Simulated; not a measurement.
# Calculations on C

Part 1: Relaxation

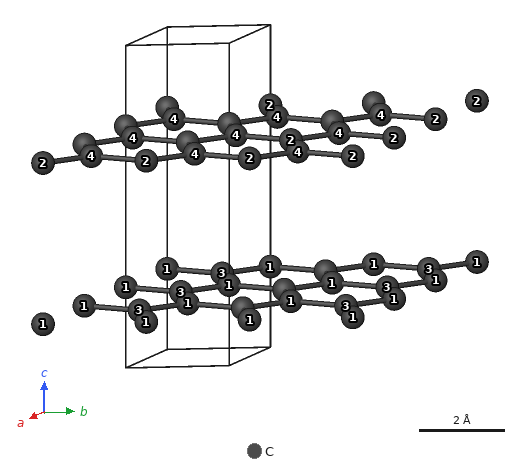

Starting structure of crystalline C (set up in P6_3/mmc). The picture is a ball-and-stick view of the cell of the calculation, repeated 3 × 3 × 1 with one cell outlined, seen from a free direction.

Method: DFT r2SCAN, scalar-relativistic, plane waves, PAW.

The input:
```yaml
crystal:
  lattice:
    - [2.4672912616, 0.0, 0.0]
    - [-1.2336456308, 2.1367369111, 0.0]
    - [0.0, 0.0, 7.803073]
  atoms:
    - { symbol: C, position: [0.0, 0.0, 0.25] }
    - { symbol: C, position: [0.0, 0.0, 0.75] }
    - { symbol: C, position: [0.33333333, 0.66666667, 0.25] }
    - { symbol: C, position: [0.66666667, 0.33333333, 0.75] }
basis:
  ecutwfc: 500
kpoints:
  mp_grid: { grid: [18, 18, 6] }
hamiltonian:
  xc: r2scan
scf:
  occupations: { method: gaussian, width: 0.1 }
output:
  forces: true
  stress: true
  eigenvalues: true
relax:
  adjacent_minimum: "off"
  f_tol: 0.005
  max_steps: 80
  cell: { stress_tol: 0.05 }
```

Command:
```bash
dft run input.yaml --threads 1 --pin off --max-ram 2560MiB --backend cpu --events-out ev --progress --plain --runs-dir out
```

Predict the outcome.

The atoms keep their places relative to the cell (all moves are under 0.005 Å). The drawn cell changes as follows: a = b 2.467 → 2.456 Å (−0.5 %), c 7.803 → 7.036 Å (−9.8 %); the volume changes by −10.7 %. Some distances before and after: C1–C3 1.424 → 1.418 Å. The space group stays P6_3/mmc (No. 194). Over 5 accepted moves (6 points after the start) the energy falls by 22.1 meV per cell of the calculation. All forces vanish by symmetry, so only the cell relaxes. Pressure: −3.58 GPa at the start and 0.04 GPa at the end. At 1 point the geometry stayed and the basis and grid were re-selected for the new cell (energy shift of 1.4 meV per cell of the calculation at most each time).

Step by step:

```tsv
step	E − E(0), meV/atom	pressure, GPa	volume, Å³/atom	note
0	0.00	-3.58	10.284	
1	-2.61	-1.36	10.008	
2	-5.16	1.05	9.442	
3	-5.64	1.47	9.064	
4	-5.88	0.05	9.176	
5	-5.88	0.00	9.188	
6	-5.52	0.04	9.188	same geometry, new basis
```

The end point in the same view:

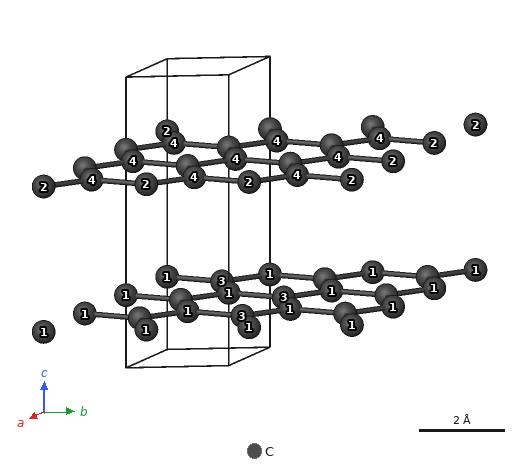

Limits of the set-up: without a dispersion correction the spacing of layers or molecules that only dispersion holds together is unreliable.

Part 2: A change

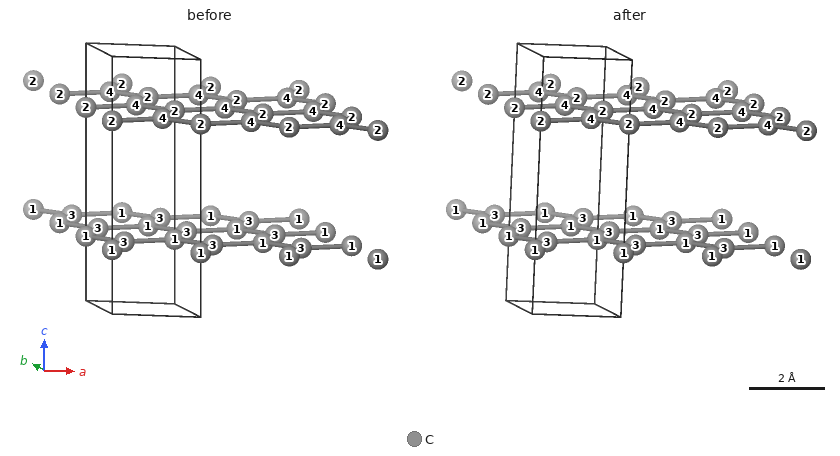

Left: a crystal of C (set up in P6_3/mmc). Right: the same structure after one change, at the same scale. The picture is a ball-and-stick view of the cell of the calculation, repeated 3 × 3 × 1 with one cell outlined, seen slightly off an axis.

Theory: DFT r2SCAN, scalar-relativistic, plane waves, PAW. Settings: plane-wave cutoff 500 eV; k-point mesh 24 × 24 × 8; occupations gaussian; smearing width 0.1 eV; no spin polarisation.

> What distinguishes the right structure from the left one?

Shear of c along a, +4.5 %, is applied. The cell is then held and the atoms relaxed.

> How do the computed properties respond?

The energy changes by less than 1 meV per atom. The drawn cell changes at constant volume: a = b unchanged at 2.456 Å, c 7.036 → 7.044 Å (+0.1 %), α 90.0° → 91.3°, β 90.0° → 87.4°. No atom moves by more than 0.005 Å relative to the cell. The space group (tolerance 0.01 Å) goes from P6_3/mmc (No. 194) to C2/c (No. 15).

Limits of the set-up: without a dispersion correction the spacing of layers or molecules that only dispersion holds together is unreliable.

Part 3: Series

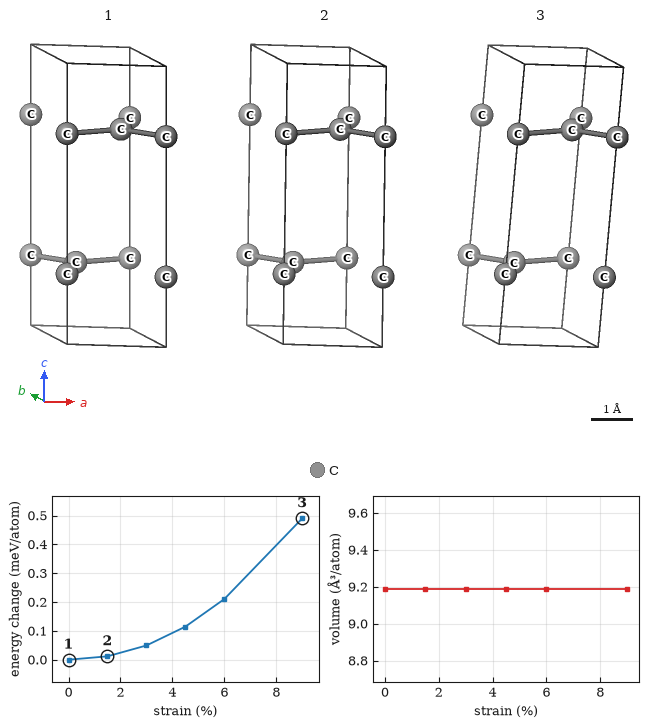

Members of a series of calculations on solid C (set up in P6_3/mmc), marked on the first curve. A ball-and-stick model of the cell of the calculation, seen slightly off an axis.

These are results of DFT r2SCAN, scalar-relativistic, plane waves, PAW, not measurements. (plane-wave cutoff 500 eV; k-point mesh 24 × 24 × 8; occupations gaussian; smearing width 0.1 eV; no spin polarisation)

**Describe the series.**

Shear of c along a, cell held, atoms relaxed. 1 (strain 0.0 %): energy change 0.0 meV/atom, volume 9.19 Å³ per atom. 2 (strain 1.5 %): energy change 0.0 meV/atom, volume 9.19 Å³ per atom. 3 (strain 9.0 %): energy change 0.5 meV/atom, volume 9.19 Å³ per atom. The rest compares 1 with 3. The drawn cell changes at constant volume: a = b unchanged at 2.456 Å, c 7.036 → 7.065 Å (+0.4 %), α 90.0° → 92.6°, β 90.0° → 84.9°. 

Limits of the set-up: without a dispersion correction the spacing of layers or molecules that only dispersion holds together is unreliable.

Wall time of the runs with 4 atoms in the input, where recorded: r2SCAN single point, 22 s on one thread of Intel Xeon Platinum 8259CL (Skylake/Cascade Lake); r2SCAN relaxation (5 runs), 43 to 44 s each on one thread of AMD EPYC 9R45 (Zen 5); r2SCAN cell relaxation, 66 s on one thread of Arm Neoverse V1. This isn't a like-for-like benchmark. The hosts were shared with other jobs. The program was a development build.
